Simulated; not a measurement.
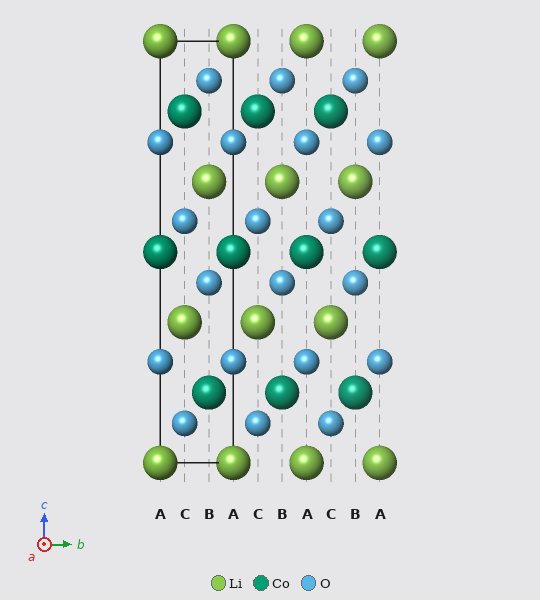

Projection along an edge of the hexagonal mesh, stacking direction c upwards. The dashed lines mark the three columns A (0, 0), B (1/3, 2/3) and C (2/3, 1/3). The sequence starts with the first layer at or above the cell's origin.

LiCoO₂: a calculation's input that goes back to an entry of the Crystallography Open Database (an earlier step may have relaxed or displaced it).

Give the sequence of layers in one repeat, with element and column.

Li(A) – O(C) – Co(B) – O(A) – Li(C) – O(B) – Co(A) – O(C) – Li(B) – O(A) – Co(C) – O(B) (twelve layers in 14.05 Å).

How are the O layers alone stacked?

O layers alone: CABCAB, the cubic close-packed type.

Which positions between or in the O layers do the other atoms fill?

Co: three octahedral sites; Li: three octahedral sites, counted in one hexagonal cell.

What short polytype symbol fits?

Polytype symbol O3, Delmas's symbol (site of Li and number of slabs in the repeat).

The run behind this (4 atoms in its input) took 4.8 min (wall time) on one thread (processor not recorded). The program was a development build.
